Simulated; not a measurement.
## Electronic structure of TiCo2 in real space

Input

```
crystal:
  lattice:
    - [0.0, 3.3952484696, 3.3952484696]
    - [3.3952484696, 0.0, 3.3952484696]
    - [3.3242367369, 3.3242367369, 0.0710117327]
  atoms:
    - { symbol: Ti, position: [0.4993655166, 0.4993655166, 0.5019034503], spin: -0.29 }
    - { symbol: Ti, position: [0.7506344834, 0.7506344834, 0.7480965497], spin: -0.29 }
    - { symbol: Co, position: [0.125, 0.125, 0.125], spin: 0.76 }
    - { symbol: Co, position: [0.625, 0.125, 0.125], spin: 0.76 }
    - { symbol: Co, position: [0.125, 0.125, 0.625], spin: 0.76 }
    - { symbol: Co, position: [0.125, 0.625, 0.125], spin: 0.76 }
basis:
  ecutwfc: 420
kpoints:
  mp_grid: { grid: [10, 10, 10] }
hamiltonian:
  xc: pbe
scf:
  occupations: { method: gaussian, width: 0.1 }
output:
  forces: true
  stress: true
  eigenvalues: true
  populations: true
  write_density: true
  write_potential: true
  elf: true
  volumetric_format: npy
magnetization:
  spin_polarized: true
relax:
  adjacent_minimum: "off"
  f_tol: 0.008
  max_steps: 40
  cell: { stress_tol: 0.015, fix: [a, b, gamma] }
```

Run with:

```sh
dft run input.yaml --threads 1 --pin off --max-ram 2560MiB --backend cpu --events-out ev --progress --plain --runs-dir out
```

Below, planes, directions and counts refer to the conventional cell (a = 4.80 Å, b = 4.80 Å, c = 11.37 Å, α = 90.00°, β = 90.00°, γ = 120.00°).

The fields are those of the relaxed geometry.

Space group R-3m; changed on purpose from its base cell (biaxial strain in the a-b plane, c and atoms relaxed: +2.0 %); computed pressure about −4 GPa in this cell; spin-polarised.

All numbers below come from DFT PBE, scalar-relativistic, plane waves, PAW.

In a PAW calculation such maps are meaningful between the atoms, not at the nuclei.

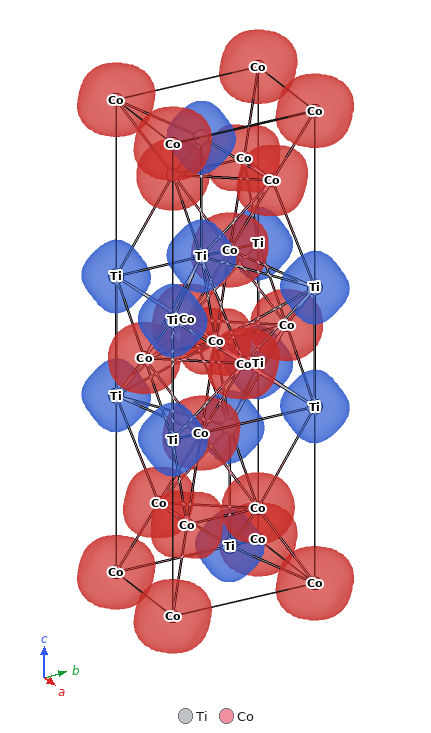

Figure 1. Isosurfaces of the magnetisation density (up minus down) at +0.04 (red) and −0.04 e/Å³ (blue), seen slightly off an axis. Sticks mark near contacts.

Describe the spin distribution.

Answer. The spin density sits on Ti: −0.3 μB (×6); Co: +1.0 μB (×3) and +0.8 μB (×9) in one cell of 18 atoms: ferrimagnetic (opposed moments on unlike sites) in this solution. The cell of the calculation (6 atoms) carries 2.4 μB of net spin moment.

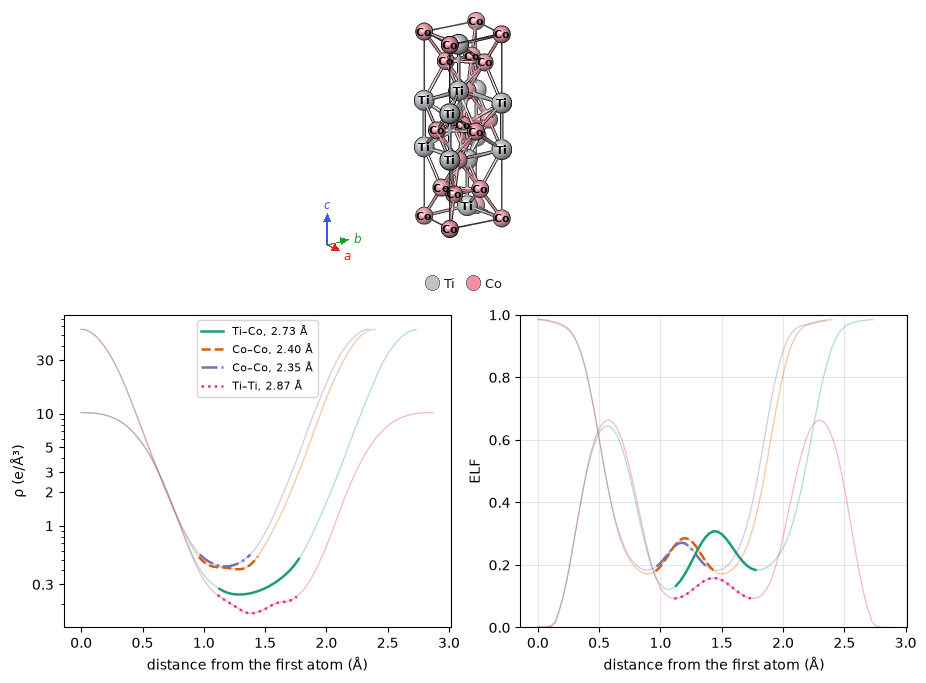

Figure 2. Valence pseudo-density and ELF along straight lines between neighbouring atoms. Thin, pale parts lie inside the atomic spheres. The structure is drawn too.

Compare the contacts.

Answer. Ti–Co (2.73 Å): the density is about 0.25 e/Å³ at the midpoint; the ELF is about 0.30 at the midpoint: no shared electron pair shows on this line.
Co–Co (2.40 Å): ρ at the midpoint is about 0.42 e/Å³; the ELF is about 0.30 at the midpoint: no localised pair shows between them.
Co–Co (2.35 Å): the density is about 0.43 e/Å³ at the midpoint; the ELF is about 0.25 at the midpoint (no shared electron pair shows on this line).
Ti–Ti (2.87 Å): the density is about 0.17 e/Å³ at the midpoint; the ELF is about 0.15 at the midpoint (no shared electron pair shows on this line).

Does the calculation make it a metal, or give it a gap?

Answer. It has no gap at the Fermi level at this level of theory.

Timing: the PBE cell relaxation behind this (6 atoms in its input) needed 4.1 min (wall time) on one thread of Intel Xeon 6975P-C (Granite Rapids), with a peak memory of 1 GiB. The host was shared with other jobs. The program was a development build.
